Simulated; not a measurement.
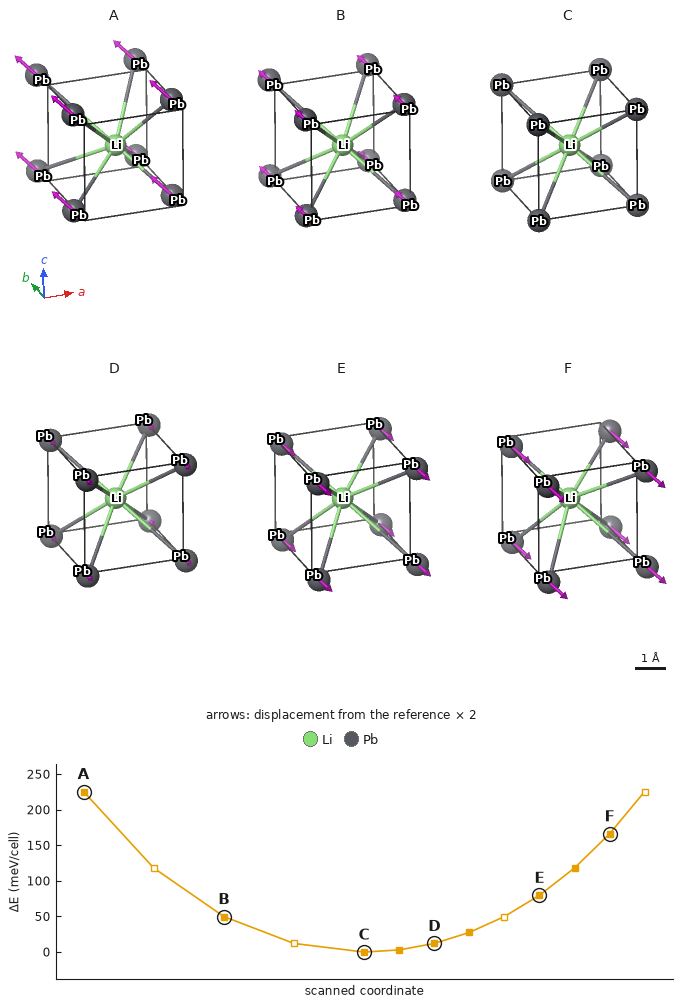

Frames of a one-coordinate scan of a crystal of LiPb (R-3m). Hollow markers are points alike by symmetry, not computed again. Style: ball-and-stick. Shown: the cell of the calculation, reduced to other axes, from a free direction. Purple arrows: displacements from the reference. Lengths and directions refer to the drawn axes.

Method: DFT r2SCAN, scalar-relativistic, plane waves, PAW. (plane-wave cutoff 500 eV; k-point mesh 12 × 12 × 12; occupations gaussian; smearing width 0.15 eV; no spin polarisation). Energies (free energies at the smearing named) are counted from the cell as listed in its source, which wasn't relaxed.

Question: Which coordinate changes from frame to frame?

Answer: The whole Pb sublattice is shifted rigidly, towards the nearest copy of atom 1 (Li) at 3.058 Å, all else fixed. In the frames the displacement is −0.50 Å (A), −0.25 Å (B), 0.00 Å (C), 0.125 Å (D), 0.3125 Å (E), 0.4375 Å (F). The lowest computed point lies at the displacement 0.00 Å (0.0 meV/cell). The end points stand at 225.7 meV/cell (−0.50 Å) and 225.7 meV/cell (0.50 Å). The curvature at zero is about 1.5 eV/Å² per cell. The well is symmetric. At the highest point the shortest interatomic distance is 2.56 Å, against 3.06 Å in the reference. The distortion takes the space group from R-3m to Cm.

Cost: 9 of the runs behind this (r2SCAN single point; inputs of 2 atoms) took 23 to 98 s of wall time each (median 72 s), on one thread of Arm Neoverse V1. Launch command: `dft run input.yaml --threads 1 --pin off --max-ram 2560MiB --backend cpu --events-out ev --progress --plain --runs-dir out`. The hosts were shared, and the program was a development build.
